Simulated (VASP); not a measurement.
System: wurtzite AlN, space group P6_3mc, 4 atoms in the cell.

```cif
data_structure
_symmetry_space_group_name_H-M 'P6_3mc'
_symmetry_Int_Tables_number 186
_cell_length_a 3.1131
_cell_length_b 3.1131
_cell_length_c 4.9818
_cell_angle_alpha 90.000
_cell_angle_beta 90.000
_cell_angle_gamma 120.000
_cell_volume 41.81
loop_
_atom_site_label
_atom_site_type_symbol
_atom_site_symmetry_multiplicity
_atom_site_Wyckoff_symbol
_atom_site_fract_x
_atom_site_fract_y
_atom_site_fract_z
_atom_site_occupancy
Al1 Al 2 b 0.33333 0.66667 0.99899 1
N1 N 2 b 0.33333 0.66667 0.38101 1
```

VASP; PBEsol, VASP PAW PBE potentials, release 64 (Al, N), no spin polarisation, no spin-orbit coupling, 12×12×6 k mesh, 520 eV cutoff, Gaussian smearing of 0.03 eV.

What will the density of states look like?

There is a gap; over the k points computed it is 4.12 eV (direct to within 0.02 eV). Within the window shown, the tallest peak of the filled states lies 1.0 eV under the valence-band top, at about 3.9 states per eV and cell.

The PAW data sets were made with another functional. LDA, GGA and most meta-GGA functionals understate gaps. The cell was relaxed beforehand with PBEsol.

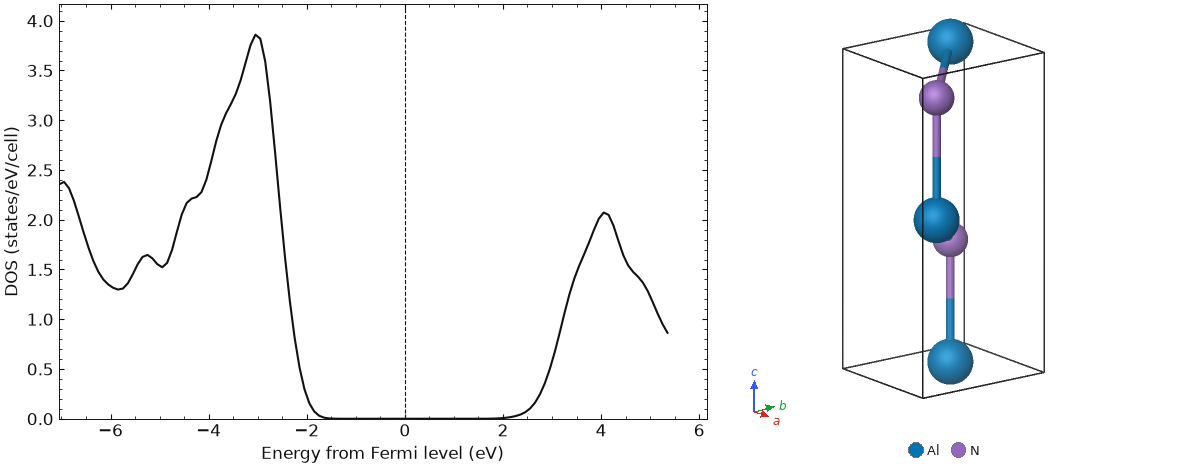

Density of states, beside the structure. Energies are counted from the Fermi level, put mid-gap where there is a gap. The DOS curve is built from the levels of the k mesh with Gaussians 0.55 eV wide, which also blur the band edges; ripples of that width can come from the mesh.

Cost: the PBEsol band structure behind this (4 atoms in its input) took 32 s of wall time on one MPI rank of Intel Xeon 6975P-C (Granite Rapids). The command was `mpirun -np 1 vasp_std > vasp.out`. The host was shared, so the time is rough.
